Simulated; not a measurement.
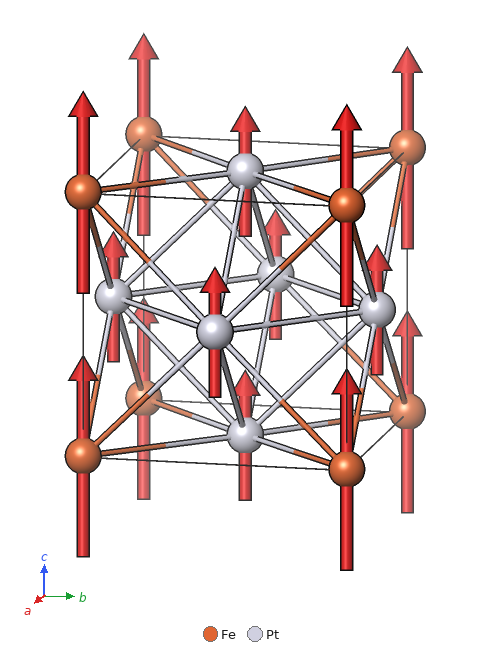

A ball-and-stick picture of a crystal structure, seen slightly off an axis. The simulation cell is drawn as a box. Arrows are the site magnetic moments above 0.25 μB; longer means larger, and red and blue are up and down (without spin-orbit coupling the axis itself is arbitrary).

This is the state reached for FePt3. Electronic-structure method: DFT r2SCAN, scalar-relativistic, plane waves, PAW. Parameters: wavefunction cutoff 500 eV, a 10×10×10 grid in reciprocal space, Gaussian smearing of 0.05 eV, collinear spins.

Q: Describe the spin arrangement.

A: Ferromagnetic (within this cell). Site moments: 1 Fe +3.6 μB and 3 Pt +0.4 μB. The net spin moment of the whole cell is 4.8 μB.

The model was built from a structure as deposited in the Crystallography Open Database. The cell was then strained or its atoms displaced on purpose. It went into a calculation with the program.

Time and hardware: the r2SCAN single point behind this (4 atoms in its input) took 41 s (wall time) on 4 threads of Arm Neoverse V2, with a peak memory of 0.89 GiB. The host was shared, so the time is rough. The program was a development build.
